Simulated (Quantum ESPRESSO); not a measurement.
**Run report: Fe, projected density-of-states run (part 1 of 2)**

System: Fe (Im-3m, 1 atom in the cell).
Method: Kohn-Sham DFT of a periodic cell, PBEsol, GBRV 1.5 PBEsol, spin-polarised (Quantum ESPRESSO 7.5).

The structure derives from an entry of the Crystallography Open Database.

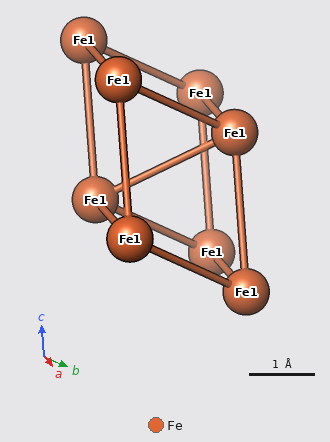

Fig. 1: The structure (ball-and-stick view of the cell of the calculation, seen slightly off an axis; atoms are numbered from 1 in the order of the input). An atom can appear more than once, as a periodic image.

## Input file
```
&CONTROL
  calculation = 'scf'
  prefix = 'pwscf'
  outdir = './tmp'
  pseudo_dir = './pseudo'
  tprnfor = .true.
  tstress = .true.
  disk_io = 'low'
/
&SYSTEM
  ibrav = 0
  nat = 1
  ntyp = 1
  ecutwfc = 56
  ecutrho = 448
  nbnd = 17
  occupations = 'smearing'
  smearing = 'fd'
  degauss = 0.00367493
  nspin = 2
  starting_magnetization(1) = 0.1875
/
&ELECTRONS
  conv_thr = 2d-10
  electron_maxstep = 120
  mixing_beta = 0.3
/
ATOMIC_SPECIES
Fe    55.8450 fe_pbesol_v1.5.uspp.F.UPF
CELL_PARAMETERS angstrom
  -1.4430000000    1.4430000000    1.4430000000
   1.4430000000   -1.4430000000    1.4430000000
   1.4430000000    1.4430000000   -1.4430000000
ATOMIC_POSITIONS angstrom
Fe     0.0000000000    0.0000000000    0.0000000000
K_POINTS automatic
9 9 9 0 0 0
```

## File nscf.in
```
&CONTROL
  calculation = 'nscf'
  prefix = 'pwscf'
  outdir = './tmp'
  pseudo_dir = './pseudo'
  disk_io = 'low'
/
&SYSTEM
  ibrav = 0
  nat = 1
  ntyp = 1
  ecutwfc = 56
  ecutrho = 448
  nbnd = 17
  occupations = 'tetrahedra_opt'
  nspin = 2
  starting_magnetization(1) = 0.1875
/
&ELECTRONS
  conv_thr = 1d-08
  electron_maxstep = 120
  mixing_beta = 0.3
  startingwfc = 'random'
/
ATOMIC_SPECIES
Fe    55.8450 fe_pbesol_v1.5.uspp.F.UPF
CELL_PARAMETERS angstrom
  -1.4430000000    1.4430000000    1.4430000000
   1.4430000000   -1.4430000000    1.4430000000
   1.4430000000    1.4430000000   -1.4430000000
ATOMIC_POSITIONS angstrom
Fe     0.0000000000    0.0000000000    0.0000000000
K_POINTS automatic
14 14 14 0 0 0
```

## File projwfc.in
```
&PROJWFC
  prefix = 'pwscf'
  outdir = './tmp'
  filpdos = 'p'
  Emin = 2
  Emax = 27
  DeltaE = 0.05
/
```

Run on 2 threads of Arm Neoverse V2, 24 GiB of memory available, shared host.

Launched with:
```bash
OMP_NUM_THREADS=1 mpirun -n 2 pw.x -nk 2 -in pw.in > pw.out
OMP_NUM_THREADS=1 mpirun -n 2 pw.x -nk 2 -in nscf.in > nscf.out
OMP_NUM_THREADS=1 mpirun -n 1 projwfc.x -in projwfc.in > projwfc.out
```

## What the program printed
```
This program is part of the open-source Quantum ESPRESSO suite
     for quantum simulation of materials; please cite
         "P. Giannozzi et al., J. Phys.:Condens. Matter 21 395502 (2009);
         "P. Giannozzi et al., J. Phys.:Condens. Matter 29 465901 (2017);
         "P. Giannozzi et al., J. Chem. Phys. 152 154105 (2020);
          URL
     in publications or presentations arising from this work. More details at

     Message from routine setup:
     using ibrav=0 with symmetry is DISCOURAGED, use correct ibrav instead

     K-points division:     npool     =       2
     Subspace diagonalization in iterative solution of the eigenvalue problem:
     a serial algorithm will be used

     G-vector sticks info
     --------------------
     sticks:   dense  smooth     PW     G-vecs:    dense   smooth      PW
     Sum         739     375    129                12887     4585     935

     Using Slab Decomposition

     bravais-lattice index     =            0
     lattice parameter (alat)  =       4.7231  a.u.
     unit-cell volume          =      81.1065 (a.u.)^3
     number of atoms/cell      =            1
     number of atomic types    =            1
     number of electrons       =        16.00
     number of Kohn-Sham states=           17
     kinetic-energy cutoff     =      56.0000  Ry
     charge density cutoff     =     448.0000  Ry
     scf convergence threshold =      2.0E-10
     mixing beta               =       0.3000
     number of iterations used =            8  plain     mixing
     Exchange-correlation= SLA  PW   PSX  PSC
                           (   1   4  10   8   0   0   0)

     celldm(1)=   4.723086  celldm(2)=   0.000000  celldm(3)=   0.000000
     celldm(4)=   0.000000  celldm(5)=   0.000000  celldm(6)=   0.000000

     crystal axes: (cart. coord. in units of alat)
               a(1) = (  -0.577350   0.577350   0.577350 )
               a(2) = (   0.577350  -0.577350   0.577350 )
               a(3) = (   0.577350   0.577350  -0.577350 )

     reciprocal axes: (cart. coord. in units 2 pi/alat)
               b(1) = ( -0.000000  0.866025  0.866025 )
               b(2) = (  0.866025 -0.000000  0.866025 )
               b(3) = (  0.866025  0.866025  0.000000 )

     PseudoPot. # 1 for Fe read from file:
     fe_pbesol_v1.5.uspp.F.UPF
     Pseudo is Ultrasoft + core correction, Zval = 16.0
     Generated by new atomic code, or converted to UPF format
     Using radial grid of  861 points,  6 beta functions with:
                l(1) =   0
                l(2) =   0
                l(3) =   1
                l(4) =   1
                l(5) =   2
                l(6) =   2
     Q(r) pseudized with  8 coefficients,  rinner =    1.000   1.000   1.000
                                                       1.000   1.000

     atomic species   valence    mass     pseudopotential
     Fe               16.00    55.84500     Fe( 1.00)

     Starting magnetic structure
     atomic species   magnetization
     Fe              0.188

     48 Sym. Ops., with inversion, found

   Cartesian axes

     site n.     atom                  positions (alat units)
         1        Fe     tau(   1) = (   0.0000000   0.0000000   0.0000000  )

     number of k points=    35  Fermi-Dirac smearing, width (Ry)=  0.0037
                       cart. coord. in units 2pi/alat
        k(    1) = (   0.0000000   0.0000000   0.0000000), wk =   0.0013717
        k(    2) = (   0.0962250   0.0962250   0.0000000), wk =   0.0164609
        k(    3) = (   0.1924501   0.1924501   0.0000000), wk =   0.0164609
        k(    4) = (   0.2886751   0.2886751   0.0000000), wk =   0.0164609
        k(    5) = (   0.3849002   0.3849002   0.0000000), wk =   0.0164609
        k(    6) = (   0.1924501   0.0962250   0.0962250), wk =   0.0329218
        k(    7) = (   0.2886751   0.1924501   0.0962250), wk =   0.0658436
        k(    8) = (   0.3849002   0.2886751   0.0962250), wk =   0.0658436
        k(    9) = (   0.4811252   0.3849002   0.0962250), wk =   0.0329218
        k(   10) = (   0.3849002   0.1924501   0.1924501), wk =   0.0329218
        k(   11) = (   0.4811252   0.2886751   0.1924501), wk =   0.0658436
        k(   12) = (   0.5773503   0.2886751   0.2886751), wk =   0.0109739
        k(   13) = (   0.1924501   0.1924501   0.1924501), wk =   0.0109739
        k(   14) = (   0.2886751   0.2886751   0.1924501), wk =   0.0329218
        k(   15) = (   0.3849002   0.3849002   0.1924501), wk =   0.0329218
        k(   16) = (  -0.0000000  -0.0000000   0.1924501), wk =   0.0082305
        k(   17) = (   0.3849002   0.2886751   0.2886751), wk =   0.0329218
        k(   18) = (   0.4811252   0.3849002   0.2886751), wk =   0.0329218
        k(   19) = (   0.0000000  -0.0962250   0.2886751), wk =   0.0329218
        k(   20) = (  -0.0000000  -0.1924501   0.3849002), wk =   0.0329218
        k(   21) = (   0.0962250  -0.0962250   0.3849002), wk =   0.0329218
        k(   22) = (   0.0000000  -0.2886751   0.4811252), wk =   0.0329218
        k(   23) = (   0.0962250  -0.1924501   0.4811252), wk =   0.0658436
        k(   24) = (  -0.7698004  -0.2886751  -0.2886751), wk =   0.0329218
        k(   25) = (  -0.6735753  -0.1924501  -0.2886751), wk =   0.0329218
        k(   26) = (   0.3849002   0.3849002   0.3849002), wk =   0.0109739
        k(   27) = (   0.0000000   0.0000000   0.3849002), wk =   0.0082305
        k(   28) = (  -0.0000000  -0.0962250   0.4811252), wk =   0.0329218
        k(   29) = (   0.0000000  -0.1924501   0.5773503), wk =   0.0329218
        k(   30) = (   0.0962250  -0.0962250   0.5773503), wk =   0.0329218
        k(   31) = (  -0.7698004  -0.1924501  -0.1924501), wk =   0.0329218
        k(   32) = (  -0.0000000  -0.0000000   0.5773503), wk =   0.0082305
        k(   33) = (   0.0000000  -0.0962250   0.6735753), wk =   0.0329218
        k(   34) = (  -0.7698004  -0.0962250  -0.0962250), wk =   0.0109739
        k(   35) = (   0.0000000   0.0000000   0.7698004), wk =   0.0082305

     Dense  grid:    12887 G-vectors     FFT dimensions: (  32,  32,  32)

     Smooth grid:     4585 G-vectors     FFT dimensions: (  24,  24,  24)

     Check: negative core charge=   -0.000041
     Generating pointlists ...
     new r_m :   0.4125 (alat units)  1.9483 (a.u.) for type    1

     Initial potential from superposition of free atoms

     starting charge      15.0000, renormalised to      16.0000
     Starting wfcs are   13 randomized atomic wfcs +    4 random wfcs

     Self-consistent Calculation

     iteration #  1     ecut=    56.00 Ry     beta= 0.30
     Davidson diagonalization with overlap
     ethr =  1.00E-02,  avg # of iterations =  5.0

     total energy              =    -249.68555423 Ry
     estimated scf accuracy    <       2.46020307 Ry

     total magnetization       =     2.08 Bohr mag/cell
     absolute magnetization    =     2.09 Bohr mag/cell

     iteration #  2     ecut=    56.00 Ry     beta= 0.30
     Davidson diagonalization with overlap
     ethr =  1.00E-02,  avg # of iterations =  1.8

     total energy              =    -250.17934344 Ry
     estimated scf accuracy    <       0.05886222 Ry

     total magnetization       =     2.55 Bohr mag/cell
     absolute magnetization    =     2.59 Bohr mag/cell

     iteration #  3     ecut=    56.00 Ry     beta= 0.30
     Davidson diagonalization with overlap
     ethr =  3.68E-04,  avg # of iterations =  1.3

     total energy              =    -250.19212178 Ry
     estimated scf accuracy    <       0.00350898 Ry

     total magnetization       =     2.50 Bohr mag/cell
     absolute magnetization    =     2.55 Bohr mag/cell

     iteration #  4     ecut=    56.00 Ry     beta= 0.30
     Davidson diagonalization with overlap
     ethr =  2.19E-05,  avg # of iterations =  2.3

     total energy              =    -250.19233815 Ry
     estimated scf accuracy    <       0.00277218 Ry

     total magnetization       =     2.49 Bohr mag/cell
     absolute magnetization    =     2.58 Bohr mag/cell

     iteration #  5     ecut=    56.00 Ry     beta= 0.30
     Davidson diagonalization with overlap
     ethr =  1.73E-05,  avg # of iterations =  1.3

     total energy              =    -250.19294057 Ry
     estimated scf accuracy    <       0.00032687 Ry

     total magnetization       =     2.46 Bohr mag/cell
     absolute magnetization    =     2.55 Bohr mag/cell

     iteration #  6     ecut=    56.00 Ry     beta= 0.30
     Davidson diagonalization with overlap
     ethr =  2.04E-06,  avg # of iterations =  2.0

     total energy              =    -250.19305098 Ry
     estimated scf accuracy    <       0.00021641 Ry

     total magnetization       =     2.47 Bohr mag/cell
     absolute magnetization    =     2.57 Bohr mag/cell

     iteration #  7     ecut=    56.00 Ry     beta= 0.30
     Davidson diagonalization with overlap
     ethr =  1.35E-06,  avg # of iterations =  1.0

     total energy              =    -250.19307977 Ry
     estimated scf accuracy    <       0.00000491 Ry

     total magnetization       =     2.46 Bohr mag/cell
     absolute magnetization    =     2.56 Bohr mag/cell

     iteration #  8     ecut=    56.00 Ry     beta= 0.30
     Davidson diagonalization with overlap
     ethr =  3.07E-08,  avg # of iterations =  1.6

     total energy              =    -250.19308121 Ry
     estimated scf accuracy    <       0.00000156 Ry

     total magnetization       =     2.46 Bohr mag/cell
     absolute magnetization    =     2.56 Bohr mag/cell

     iteration #  9     ecut=    56.00 Ry     beta= 0.30
     Davidson diagonalization with overlap
     ethr =  9.77E-09,  avg # of iterations =  1.5

     total energy              =    -250.19308161 Ry
     estimated scf accuracy    <       0.00000018 Ry

     total magnetization       =     2.46 Bohr mag/cell
     absolute magnetization    =     2.56 Bohr mag/cell

     iteration # 10     ecut=    56.00 Ry     beta= 0.30
     Davidson diagonalization with overlap
     ethr =  1.11E-09,  avg # of iterations =  1.1

     total energy              =    -250.19308167 Ry
     estimated scf accuracy    <       0.00000001 Ry

     total magnetization       =     2.46 Bohr mag/cell
     absolute magnetization    =     2.56 Bohr mag/cell

     iteration # 11     ecut=    56.00 Ry     beta= 0.30
     Davidson diagonalization with overlap
     ethr =  9.08E-11,  avg # of iterations =  1.0

     total energy              =    -250.19308168 Ry
     estimated scf accuracy    <          8.8E-09 Ry

     total magnetization       =     2.46 Bohr mag/cell
     absolute magnetization    =     2.56 Bohr mag/cell

     iteration # 12     ecut=    56.00 Ry     beta= 0.30
     Davidson diagonalization with overlap
     ethr =  5.47E-11,  avg # of iterations =  1.0

     total energy              =    -250.19308169 Ry
     estimated scf accuracy    <          8.4E-10 Ry

     total magnetization       =     2.46 Bohr mag/cell
     absolute magnetization    =     2.56 Bohr mag/cell

     iteration # 13     ecut=    56.00 Ry     beta= 0.30
     Davidson diagonalization with overlap
     ethr =  5.24E-12,  avg # of iterations =  1.1

     total energy              =    -250.19308169 Ry
     estimated scf accuracy    <          7.1E-10 Ry

     total magnetization       =     2.46 Bohr mag/cell
     absolute magnetization    =     2.56 Bohr mag/cell

     iteration # 14     ecut=    56.00 Ry     beta= 0.30
     Davidson diagonalization with overlap
     ethr =  4.47E-12,  avg # of iterations =  1.0

     total energy              =    -250.19308169 Ry
     estimated scf accuracy    <          2.1E-10 Ry

     total magnetization       =     2.46 Bohr mag/cell
     absolute magnetization    =     2.56 Bohr mag/cell

     iteration # 15     ecut=    56.00 Ry     beta= 0.30
     Davidson diagonalization with overlap
     ethr =  1.31E-12,  avg # of iterations =  1.2

     Magnetic moment per site  (integrated on atomic sphere of radius R)
     atom   1 (R=0.413)  charge= 14.4314  magn=  2.4968

     End of self-consistent calculation

 ------ SPIN UP ------------

          k = 0.0000 0.0000 0.0000 (   603 PWs)   bands (ev):

   -71.0520 -37.0127 -37.0127 -37.0127   8.5154  14.4838  14.4838  14.4838
    15.7384  15.7384  40.5762  40.5762  40.5762  45.7645  45.7645  47.9179
    47.9189

          k = 0.0962 0.0962 0.0000 (   579 PWs)   bands (ev):

   -71.0446 -37.0534 -37.0264 -37.0126   8.9999  14.3593  14.4673  14.7341
    15.6271  15.7488  37.9314  39.8248  40.2857  43.8696  44.4806  44.5701
    47.3458

          k = 0.1925 0.1925 0.0000 (   581 PWs)   bands (ev):

   -71.0261 -37.1557 -37.0610 -37.0124  10.3113  14.0536  14.3746  15.4083
    15.5396  15.7861  33.0530  37.6272  39.7829  40.3915  43.0852  45.6776
    49.0355

          k = 0.2887 0.2887 0.0000 (   577 PWs)   bands (ev):

   -71.0049 -37.2707 -37.1002 -37.0122  11.6885  13.7213  14.8161  15.6700
    15.8484  16.2632  28.1194  35.5804  37.6225  39.4115  42.6987  48.5071
    49.5732

          k = 0.3849 0.3849 0.0000 (   574 PWs)   bands (ev):

   -70.9911 -37.3450 -37.1256 -37.0120  12.0449  13.5124  15.7217  15.9014
    16.6984  16.8883  24.2461  34.4403  36.0272  39.2305  42.7343  49.4383
    52.3215

          k = 0.1925 0.0962 0.0962 (   578 PWs)   bands (ev):

   -71.0317 -37.1239 -37.0415 -37.0225   9.9096  14.2147  14.2771  15.2568
    15.4856  15.8126  35.3357  36.4390  40.3261  40.9751  44.2903  45.9007
    48.9529

          k = 0.2887 0.1925 0.0962 (   578 PWs)   bands (ev):

   -71.0118 -37.2239 -37.0829 -37.0263  11.3826  13.8922  14.1676  15.4956
    15.8934  16.2046  30.7428  34.0129  37.6203  40.8809  44.9979  46.1348
    51.6209

          k = 0.3849 0.2887 0.0962 (   571 PWs)   bands (ev):

   -70.9943 -37.3087 -37.1241 -37.0270  12.2281  13.6232  14.8215  15.6825
    16.0661  17.4833  26.1350  32.5805  35.7804  40.6437  45.1564  47.3282
    52.8688

          k = 0.4811 0.3849 0.0962 (   570 PWs)   bands (ev):

   -70.9874 -37.3417 -37.1407 -37.0272  12.2849  13.5264  15.3007  15.7266
    16.3487  18.7198  23.5909  32.0546  35.1115  40.5563  45.2009  47.9198
    54.1354

          k = 0.3849 0.1925 0.1925 (   572 PWs)   bands (ev):

   -70.9956 -37.2799 -37.1278 -37.0432  12.5422  13.6543  14.0676  15.5621
    16.0198  17.7322  28.7252  29.3916  35.9561  41.6739  45.0046  50.1618
    51.8075

          k = 0.4811 0.2887 0.1925 (   573 PWs)   bands (ev):

   -70.9850 -37.3022 -37.1765 -37.0489  12.8511  13.5788  14.3265  15.7353
    16.1258  20.0164  24.7928  28.1204  35.0737  42.0745  45.5583  50.3000
    53.0401

          k = 0.5774 0.2887 0.2887 (   577 PWs)   bands (ev):

   -70.9813 -37.2492 -37.2492 -37.0560  13.2004  13.7834  13.7834  15.9568
    15.9568  23.1422  23.1422  25.4884  34.8666  43.8717  43.8717  51.2586
    56.9203

          k = 0.1925 0.1925 0.1925 (   588 PWs)   bands (ev):

   -71.0169 -37.2087 -37.0446 -37.0446  11.1213  13.9044  13.9044  15.7088
    15.7088  16.2194  33.1988  33.1988  35.3966  43.2276  47.9685  47.9685
    49.2434

          k = 0.2887 0.2887 0.1925 (   575 PWs)   bands (ev):

   -71.0000 -37.2767 -37.0976 -37.0481  12.4503  13.6027  13.9074  15.7427
    15.8511  17.5983  28.6812  31.6117  32.8226  44.0631  47.9975  49.3545
    50.8154

          k = 0.3849 0.3849 0.1925 (   577 PWs)   bands (ev):

   -70.9890 -37.3098 -37.1432 -37.0503  12.6594  13.4417  14.7790  15.8215
    15.9153  19.4977  24.6075  30.7608  31.6632  43.9151  48.0080  50.4753
    52.7414

          k =-0.0000-0.0000 0.1925 (   579 PWs)   bands (ev):

   -71.0375 -37.0637 -37.0403 -37.0403   9.4682  14.4977  14.4977  14.7360
    15.3262  15.8961  37.2169  38.9775  38.9775  40.9193  44.8775  44.8775
    47.8186

          k = 0.3849 0.2887 0.2887 (   569 PWs)   bands (ev):

   -70.9897 -37.2838 -37.1407 -37.0765  13.1437  13.5245  13.9071  15.8338
    15.9294  19.7329  27.0060  27.7170  30.9843  46.2922  49.1195  51.7852
    52.8301

          k = 0.4811 0.3849 0.2887 (   567 PWs)   bands (ev):

   -70.9856 -37.2646 -37.1844 -37.0831  13.1377  13.5195  14.1791  15.8920
    15.9475  22.0307  24.0587  26.9756  30.5308  46.8440  49.4359  52.3005
    55.9568

          k = 0.0000-0.0962 0.2887 (   582 PWs)   bands (ev):

   -71.0195 -37.1540 -37.0755 -37.0455  10.7230  14.2903  14.3971  15.1265
    15.3489  16.0537  33.3783  36.6354  36.8893  40.6500  43.8246  45.1522
    50.4968

          k =-0.0000-0.1925 0.3849 (   576 PWs)   bands (ev):

   -70.9990 -37.2635 -37.1153 -37.0434  12.0176  13.9916  14.2975  15.4412
    16.2151  16.5073  28.4452  34.9390  34.9699  41.9686  42.5647  45.3541
    53.7586

          k = 0.0962-0.0962 0.3849 (   579 PWs)   bands (ev):

   -71.0008 -37.2257 -37.1165 -37.0653  11.9727  13.9631  14.3816  15.1194
    15.9298  16.6016  31.1468  31.8286  37.6484  38.7758  43.4644  48.5400
    50.9603

          k = 0.0000-0.2887 0.4811 (   568 PWs)   bands (ev):

   -70.9856 -37.3345 -37.1411 -37.0418  12.3245  13.8005  14.6799  15.5487
    16.8560  18.1509  24.4132  33.6984  34.0523  41.9575  43.5945  45.1979
    51.7153

          k = 0.0962-0.1925 0.4811 (   573 PWs)   bands (ev):

   -70.9844 -37.2944 -37.1611 -37.0677  12.7105  13.7353  14.2594  15.4383
    16.3707  18.3734  26.7018  30.0806  36.6359  40.0158  42.9253  48.6520
    50.8750

          k =-0.7698-0.2887-0.2887 (   576 PWs)   bands (ev):

   -70.9779 -37.3217 -37.1795 -37.0673  12.7286  13.9546  14.0686  15.5286
    16.6518  20.3195  23.7774  29.5279  36.0984  41.3508  42.4920  47.4657
    50.1976

          k =-0.6736-0.1925-0.2887 (   573 PWs)   bands (ev):

   -70.9748 -37.2884 -37.2256 -37.0748  13.3224  13.3847  13.9575  15.8214
    16.2978  21.3064  25.1099  26.2589  38.8897  39.0228  41.4413  47.7414
    55.1705

          k = 0.3849 0.3849 0.3849 (   565 PWs)   bands (ev):

   -70.9858 -37.2358 -37.1491 -37.1491  13.5112  13.5112  13.7994  15.9323
    15.9323  22.5277  26.1121  26.1121  27.3254  51.1599  52.4280  52.4280
    53.8783

          k = 0.0000 0.0000 0.3849 (   575 PWs)   bands (ev):

   -71.0029 -37.1664 -37.1120 -37.1120  11.7428  14.2738  14.7539  14.7539
    15.3872  16.4979  34.1167  34.1737  34.1737  36.4268  47.9286  47.9286
    48.7055

          k =-0.0000-0.0962 0.4811 (   573 PWs)   bands (ev):

   -70.9840 -37.2461 -37.1534 -37.1211  12.6383  13.6540  14.7217  15.1713
    16.1084  17.6382  29.3687  31.9913  33.8873  37.0230  46.8967  48.1179
    50.0526
```

Cost: the Quantum ESPRESSO run behind this took 19 s of wall time on 2 MPI ranks of Arm Neoverse V2. The machine was shared, so the time is rough.
